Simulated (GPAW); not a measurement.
```cif
data_structure
_symmetry_space_group_name_H-M 'P 1'
_symmetry_Int_Tables_number 1
_cell_length_a 4.6212
_cell_length_b 4.6212
_cell_length_c 4.6212
_cell_angle_alpha 90.000
_cell_angle_beta 90.000
_cell_angle_gamma 90.000
_cell_volume 98.69
loop_
_atom_site_label
_atom_site_type_symbol
_atom_site_fract_x
_atom_site_fract_y
_atom_site_fract_z
_atom_site_occupancy
Cs1 Cs 0.00000 0.00000 0.00000 1
Ca1 Ca 0.50000 0.50000 0.50000 1
H1 H 0.50000 0.50000 0.00000 1
H2 H 0.00000 0.50000 0.50000 1
H3 H 0.50000 0.00000 0.50000 1
```

Space group Pm-3m; a structure from a database of computed crystals, not necessarily the ambient phase; computed pressure about −2 GPa in this cell.

These are results of Kohn-Sham DFT of a periodic cell, LDA, PAW data sets made by gpaw-setup for the functional (GPAW 26.7.0), not measurements.

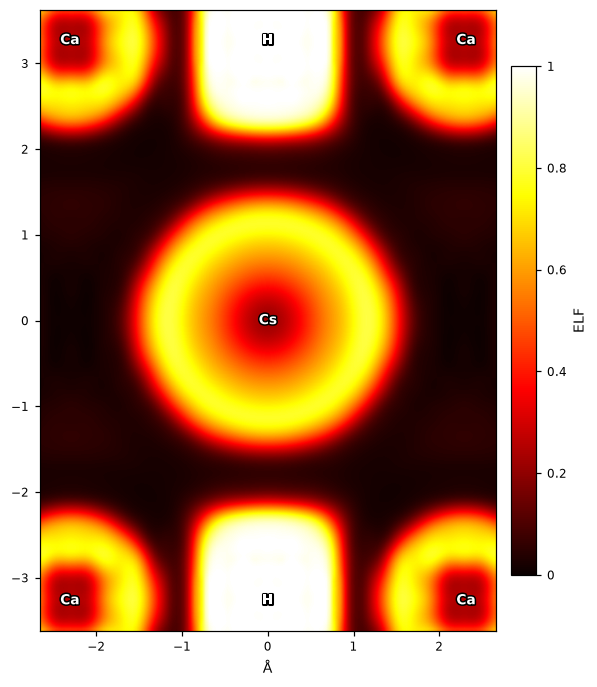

CsCaH3. Electron localisation function on the (110) plane of the conventional cell.

What do the fields say about this system?

- Atoms in the plane: Cs, Ca and H.
- Ca–H (2.31 Å): the ELF climbs to about 1 towards the hydrogen; an ionic contact to a hydride ion.
- Cs–H (3.27 Å): the ELF climbs to about 1 towards the hydrogen.
- The features right at Cs and Ca lie inside the PAW spheres, where the map follows smoothed inner orbitals and isn't to be read closely.

Does the calculation make it a metal, or give it a gap?

It is gapped, with a Kohn–Sham gap of 2.8 eV on the k-point mesh (the band edges may lie off the mesh, which would make the gap smaller).

Run time: the GPAW run behind this (5 atoms in its input) took 13 s of wall time on one thread of Arm Neoverse V1. The host was shared with other jobs.
